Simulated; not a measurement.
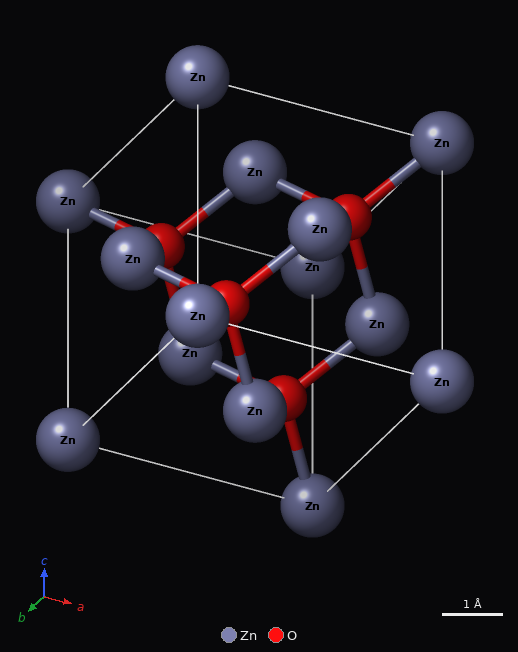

Reference structure: a symmetric starting cell of ZnO. The picture is a ball-and-stick view of the conventional cell (4 times the calculation's cell), seen from a free direction. Lengths and directions refer to the drawn axes.

The calculation used an electronic-structure code, DFT PBE, scalar-relativistic, plane waves, PAW. Settings: plane-wave cutoff 420 eV; k-point mesh 10 × 10 × 10; occupations gaussian; smearing width 0.02 eV; no spin polarisation.

Now this is done to it. The cell is strained by +3.7 % along b and +5.2 % across it (volume +14.7 %), the atoms keeping their fractional coordinates. No relaxation follows. The starting cell wasn't computed here and needn't be at equilibrium, so the pressure needn't be due to the change alone.

### What is the effect?

Among the bonded contacts that change: O–Zn 2.004 → 2.098 Å. The space group (tolerance 0.01 Å) goes from F-43m (No. 216) to I-4m2 (No. 119). The pressure is −13.5 GPa (not all of it need come from the change, since the unchanged cell can be under pressure at this level too). The principal stresses (compression positive) are −13.0 GPa along b and −13.8 GPa across it. All forces vanish by symmetry.

The changed structure in the same view:

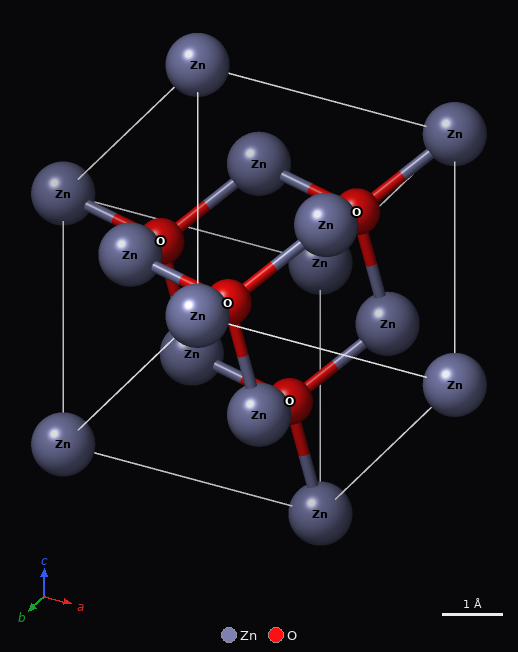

The PBE single point behind this (2 atoms in its input) took 3.5 s (wall time) on one thread (processor not recorded). The program was a development build.
